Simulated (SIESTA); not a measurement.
## A series of single points on LaBi

System: LaBi (Fm-3m, 2 atoms in the cell).
Method: Kohn-Sham DFT of a periodic cell, vdW-DF-cx, PseudoDojo 0.4 standard, converted to PSML, no spin polarisation (SIESTA 5.4.2).

The 7 runs differ only in the geometry, by an even scaling of the cell at fixed fractional positions. The structure derives from an entry of the Crystallography Open Database.

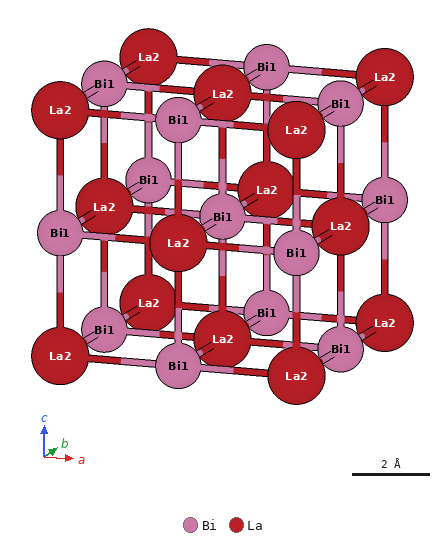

Figure 1. The structure of run 4 (ball-and-stick view of the cell 4 times as large as that of the calculation, set on its symmetry axes, seen slightly off an axis; atoms are numbered from 1 in the order of the input).

**Input of run 4**
```
SystemName                      LaBi
SystemLabel                     LaBi
NumberOfSpecies                 2
NumberOfAtoms                   2
%block ChemicalSpeciesLabel
  1  83 Bi
  2  57 La
%endblock ChemicalSpeciesLabel

LatticeConstant                 1.0 Ang
%block LatticeVectors
     0.0000000000     3.2825000000     3.2825000000
     3.2825000000     0.0000000000     3.2825000000
     3.2825000000     3.2825000000     0.0000000000
%endblock LatticeVectors
AtomicCoordinatesFormat         Fractional
%block AtomicCoordinatesAndAtomicSpecies
     0.5000000000     0.5000000000     0.5000000000  1  Bi
     0.0000000000     0.0000000000     0.0000000000  2  La
%endblock AtomicCoordinatesAndAtomicSpecies

%block kgrid.MonkhorstPack
    7   0   0  0.0
    0   7   0  0.0
    0   0   7  0.0
%endblock kgrid.MonkhorstPack
XC.Functional                   VDW
XC.Authors                      BH
PAO.BasisSize                   DZP
PAO.EnergyShift                 0.002 Ry
Mesh.Cutoff                     800 Ry
OccupationFunction              FD
ElectronicTemperature           0.05 eV
MaxSCFIterations                120
SCF.MustConverge                false
SCF.Mixer.Method                Pulay
SCF.Mixer.Weight                0.25
SCF.Mixer.History               8
SCF.DM.Tolerance                5.0e-05
SCF.H.Tolerance                 1.0e-03 eV
WriteForces                     true
Charge.Mulliken                 end
%block PAO.Basis
  La 5
  n=5 0 1
    4.317
  n=6 0 2
    9.500 0.000
  n=5 1 1
    5.108
  n=6 1 1
    9.500
  n=5 2 2
    8.933 0.000
%endblock PAO.Basis
```

Command:
```bash
siesta < LaBi.fdf > LaBi.out 2>&1
```

Lattice vectors (Å) and fractional positions of run 4:
```
   0.000000    3.282500    3.282500
   3.282500    0.000000    3.282500
   3.282500    3.282500    0.000000
Bi  0.500000  0.500000  0.500000
La  0.000000  0.000000  0.000000
```

Run 5 differs from it as follows:
```diff
-     0.0000000000     3.2825000000     3.2825000000
-     3.2825000000     0.0000000000     3.2825000000
-     3.2825000000     3.2825000000     0.0000000000
+     0.0000000000     3.3042390441     3.3042390441
+     3.3042390441     0.0000000000     3.3042390441
+     3.3042390441     3.3042390441     0.0000000000
```

**Results, with one run withheld**

| run | volume per atom (Å³) | free energy per atom, from the lowest run given (meV) | pressure (GPa) |
| --- | --- | --- | --- |
| 1 | 33.246 | 37.39 | 4.97 |
| 2 | 33.954 | 18.78 | 3.47 |
| 3 | 34.661 | 6.67 | 2.09 |
| 4 | 35.368 | 0.00 | 0.97 |
| 5 | 36.076 | ? | ? |
| 6 | 36.783 | 0.89 | −1.11 |
| 7 | 37.490 | 7.65 | −1.92 |

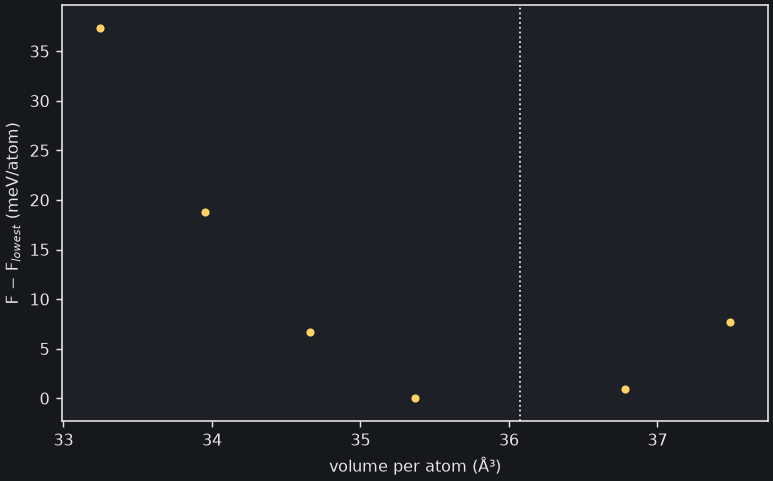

Figure 2. Free energy per atom of the runs given; the dotted line marks run 5.

Estimate the energy of run 5 from the others.

A cubic polynomial in V^(−2/3) (the Birch–Murnaghan form), fitted to the 6 runs given, misses them by at most 0.08 meV per atom. With x = V^(−2/3) − 0.09311 Å⁻², it reads F = 1.0928 + 4263.9 x + 1.5803e+06 x² + 6.6345e+06 x³ (meV per atom). At run 5 it gives −1.76 meV per atom, and the run itself gives −1.89. The slope of the fit gives a pressure −dF/dV of −0.13 GPa there, and the run prints −0.11 GPa. The fit has its minimum at 35.983 Å³ per atom, where V d²F/dV² gives 51.7 GPa: the bulk modulus at this level, since symmetry fixes the shape and the positions.

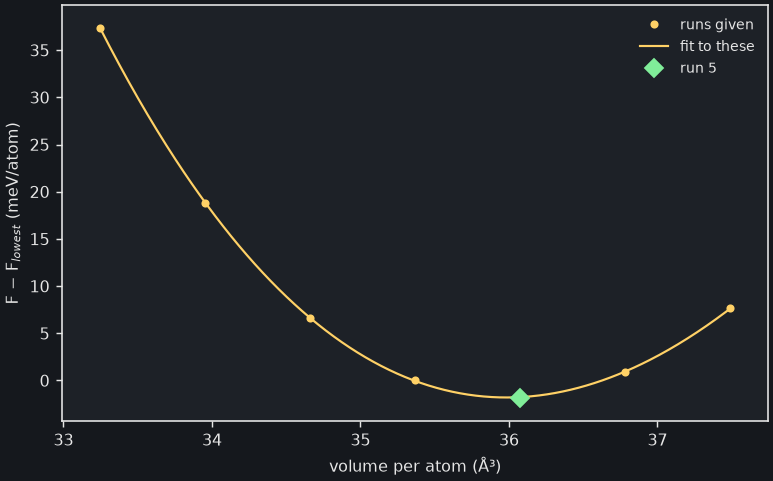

Figure 3. The fit and the withheld run.

**Some lines of the output (run 5)**
```
[...]
outcell: Cell volume (Ang**3)        :     72.1513
stepf: Fermi-Dirac step function
siesta: Etot    =     -3187.689716
siesta: FreeEng =     -3187.692861
        iscf     Eharris(eV)        E_KS(eV)     FreeEng(eV)     dDmax    Ef(eV) dHmax(eV)
siesta: E_KS(eV) =            -3187.8085
siesta: E_KS - E_eggbox =     -3187.8085
siesta: Etot    =     -3187.808536
siesta: FreeEng =     -3187.812539
siesta:         Fermi =      -5.287673
siesta: Cell volume =         72.151335 Ang**3
    Orbital volume contribution        =           3.849469 eV
```

Notes on the run: xc_check: WARNING: Pseudopotential generated with GGA PBE functional. Points of doubt noted for this run: mulliken charges of long orbitals. Spin–orbit coupling is left out, which matters for Bi. With a small basis of atomic orbitals these values can differ much from converged plane-wave results.

Cost: 7 timed runs behind this (vdW-DF-cx single point; inputs of 2 atoms) took 85 s to 1.9 min of wall time each (median 99 s), on one thread of Intel Xeon Platinum 8488C (Sapphire Rapids). Launch command of the longest: `siesta LaBi.fdf > LaBi.out 2>&1`. The hosts were shared with other jobs, which can slow a run.
